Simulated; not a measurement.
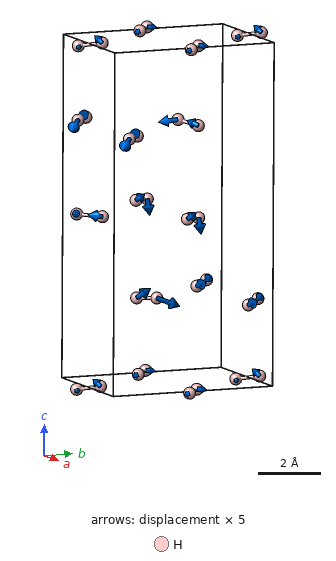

A relaxation of crystalline H (built on the database_62 type) (coarse preliminary run). The starting structure is drawn; blue arrows show the displacements (the part carried along by the change of the cell is left out), 5 times their true length.

Style: ball-and-stick. Shown: the cell of the calculation, slightly off an axis.

These are results of an electronic-structure code, DFT PBEsol, scalar-relativistic, plane waves, PAW, not measurements.

The input:
```yaml
crystal:
  lattice:
    - [-0.0547935543, 0.0280341544, 4.4590582464]
    - [5.6016318163, 0.0037534304, -0.0681775228]
    - [0.0078592899, 11.2450007543, 0.0730388871]
  atoms:
    - { symbol: H, position: [0.4336673569, 0.5821221659, 0.7577819199] }
    - { symbol: H, position: [0.0470645212, 0.0778930246, 0.749428683] }
    - { symbol: H, position: [0.5714537061, 0.4094518322, 0.2508664474] }
    - { symbol: H, position: [0.9364610922, 0.9266317114, 0.2534794299] }
    - { symbol: H, position: [0.5661735848, 0.6667348496, 0.7447882647] }
    - { symbol: H, position: [0.9360100893, 0.1640741449, 0.7495379498] }
    - { symbol: H, position: [0.4482827056, 0.3224273387, 0.2471686561] }
    - { symbol: H, position: [0.0643277222, 0.8252879964, 0.2453536645] }
    - { symbol: H, position: [0.0612524298, 0.4601501354, 0.9992077603] }
    - { symbol: H, position: [0.4328974126, 0.9481935789, 0.5016702554] }
    - { symbol: H, position: [0.9433503848, 0.5497791818, 0.5005604032] }
    - { symbol: H, position: [0.5674699983, 0.0597491255, 0.0038484098] }
    - { symbol: H, position: [0.9371520716, 0.5447157972, 0.0012522583] }
    - { symbol: H, position: [0.5588751982, 0.0696092957, 0.497271584] }
    - { symbol: H, position: [0.057215481, 0.4418582979, 0.5061400329] }
    - { symbol: H, position: [0.4383462455, 0.9513215239, 0.9916442807] }
basis:
  ecutwfc: 420
kpoints:
  mp_grid: { grid: [4, 4, 2] }
hamiltonian:
  xc: pbesol
scf:
  occupations: { method: gaussian, width: 0.1 }
output:
  forces: true
  stress: true
  eigenvalues: true
relax:
  adjacent_minimum: "off"
  f_tol: 0.015
  max_steps: 120
  cell: { stress_tol: 0.15 }
```

> Describe the change and its energy.

After 10 accepted moves (11 points after the start) the energy has fallen by 27.6 meV per atom. The largest force component goes from 2.1 to 0.011 eV/Å. The pressure goes from −0.69 to −0.04 GPa. At 1 point the geometry stayed and the basis and grid were re-selected for the new cell (energy shift of 0.7 meV per atom at most each time). The largest move relative to the cell is that of H3, 0.18 Å roughly along [0 3 −1]. Cell: a 4.459 → 4.368 Å (−2.1 %), b 5.602 → 5.369 Å (−4.2 %), c 11.245 → 11.165 Å (−0.7 %), β 89.3° → 89.4°, γ 91.4° → 91.0°. Volume −6.8 %. Near-neighbour distances that change, for instance: H10–H14 0.872 → 0.760 Å, H12–H16 0.839 → 0.759 Å, H4–H8 0.819 → 0.759 Å, H2–H6 0.700 → 0.759 Å. The space group, which depends on the tolerance, stays P1 (No. 1).

Run time: the PBEsol cell relaxation behind this (16 atoms in its input) took 2.2 min (wall time) on one thread (processor not recorded). The program was a development build.
